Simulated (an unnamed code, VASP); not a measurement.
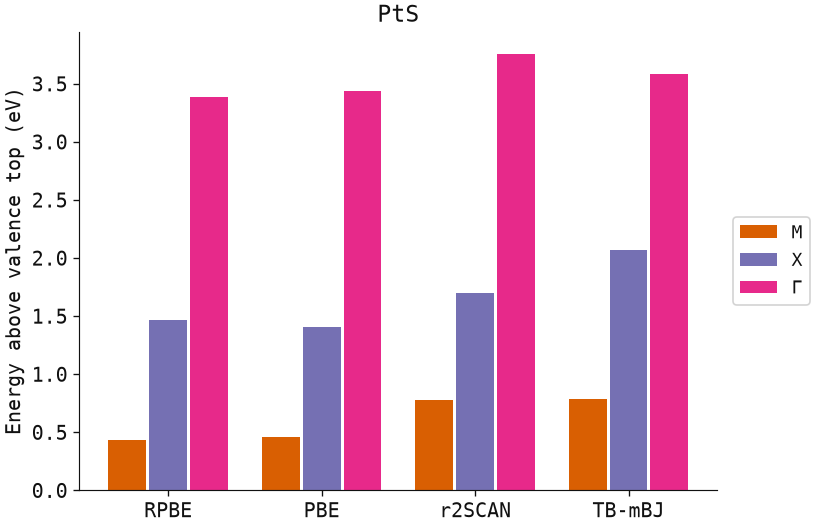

Lowest conduction level at each named k point, counted from the valence-band top at M, by several methods on one cell of PtS, space group P4_2/mmc, 4 atoms in the cell; a = 3.494 Å, c = 6.116 Å (tetragonal axes). All runs are without spin-orbit coupling and carry no moments. In some of the methods the smallest gap lies off these points.

| method | program | M (eV) | X (eV) | Γ (eV) |
| --- | --- | --- | --- | --- |
| RPBE | VASP | 0.43 | 1.47 | 3.39 |
| PBE | unnamed code | 0.46 | 1.41 | 3.44 |
| r2SCAN | unnamed code | 0.78 | 1.70 | 3.76 |
| TB-mBJ | VASP | 0.79 | 2.07 | 3.58 |

Q: Estimate the HSE03 values. It was run as: HSE03, unnamed-code PAW, 4×4×3 k mesh, 420 eV cutoff, Fermi-Dirac smearing of 0.05 eV (unnamed code).

A: Exact exchange opens the gap over the semilocal values shown, the highest of which is 0.79 eV (TB-mBJ) at M. HSE03 gives 1.54 eV at M, 2.24 eV at X and 4.50 eV at Γ, which is +1.08 eV from PBE at M.

Q: Does HSE03 shift these levels rigidly from PBE?

A: The shifts are +1.08 eV at M, +0.83 eV at X and +1.06 eV at Γ: a spread of 0.25 eV on a mean of 0.99 eV, so one shift describes them only roughly.

Q: How do the methods rank at M?

A: From low to high: RPBE 0.43, PBE 0.46, r2SCAN 0.78, TB-mBJ 0.79, HSE03 1.54 eV. Too close to rank are RPBE against PBE (different programs, potentials and cutoffs) and r2SCAN against TB-mBJ (different programs, potentials, meshes and cutoffs).

Settings. RPBE: VASP PAW PBE potentials, release 54 (Pt, S), 8×8×5 k mesh, 520 eV cutoff, Gaussian smearing of 0.05 eV (VASP 6.6.1). PBE: unnamed-code PAW, 8×8×5 k mesh, 420 eV cutoff, Fermi-Dirac smearing of 0.05 eV (unnamed code). r2SCAN: unnamed-code PAW, 8×8×5 k mesh, 500 eV cutoff, Fermi-Dirac smearing of 0.05 eV (unnamed code). TB-mBJ: VASP PAW PBE potentials, release 64 (Pt, S), 8×8×6 k mesh, 520 eV cutoff, Gaussian smearing of 0.02 eV (VASP 6.6.1).

These are five of the 10 methods that were run on this cell. The runs come from different programs and meshes, which adds differences of its own. Spin-orbit coupling is left out, which matters for Pt. The cell comes from a database of computed structures, and whether it is the stable form of this composition wasn't checked. RPBE, r2SCAN, TB-mBJ and HSE03: the PAW data sets were made with another functional. LDA, GGA and most meta-GGA functionals understate gaps. TB-mBJ: this is a model potential built to give gaps, with no total energy. HSE03: the k mesh is coarse, so the values aren't converged, least of all with exact exchange. Over all k points computed the smallest gap is 1.47 eV in HSE03, and such a mesh can miss a smaller one.

Wall times: PBE single point in the unnamed code, 3.1 s on 2 threads; r2SCAN band structure in the unnamed code, 30 s on 2 threads; HSE03 band structure in the unnamed code, 6.7 min on 2 threads. They ran on various Arm Neoverse and Intel Xeon processors. The times give a sense of scale, and aren't a controlled comparison. The hosts were shared, and the unnamed code was a development build.
